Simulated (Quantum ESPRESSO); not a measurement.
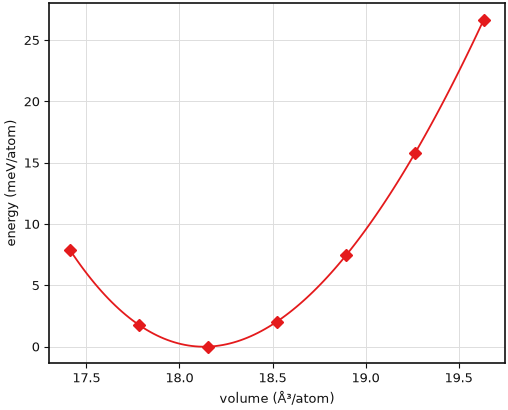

The plot gives the computed energy against volume.

Computed with Quantum ESPRESSO 7.5: plane-wave DFT, no spin polarisation; energies at scaled volumes of the given cell, shape and fractions fixed, counted from the fit's minimum, third-order Birch-Murnaghan fit. Level: r2SCAN.

**For which of these solids was it computed?**
A. GaAs, F-43m (No. 216)
B. Ge, I4_1/amd (No. 141)
C. SnSe, Fm-3m (No. 225)

B, Ge: energy from 0.00 meV/atom to 26.67 meV/atom, V0 18.13 Å³/atom, B0 81.1 GPa. The others give: SnSe, energy from 0.00 meV/atom to 26.36 meV/atom, V0 26.7 Å³/atom, B0 54.3 GPa; GaAs, energy from 0.05 meV/atom to 23.84 meV/atom, V0 22.67 Å³/atom, B0 74.6 GPa.

For GaAs, limits of the calculation: potentials made for another functional.

For Ge, limits of the calculation: coarse k mesh; potentials made for another functional; the atomic fractions, and in a volume scan the shape, are frozen while scaling, which makes layered, chain and framework solids too stiff.

For SnSe, limits of the calculation: potentials made for another functional.

Time and hardware: 3 timed runs behind this (r2SCAN equation of state; inputs of 2 atoms) needed 21 to 31 min of wall time each, on 2 MPI ranks of Arm Neoverse V1 or Arm Neoverse V2. Launch command: `OMP_NUM_THREADS=1 mpirun -n 2 pw.x -nk 2 -in pw.in > pw.out`. The hosts were shared with other jobs.
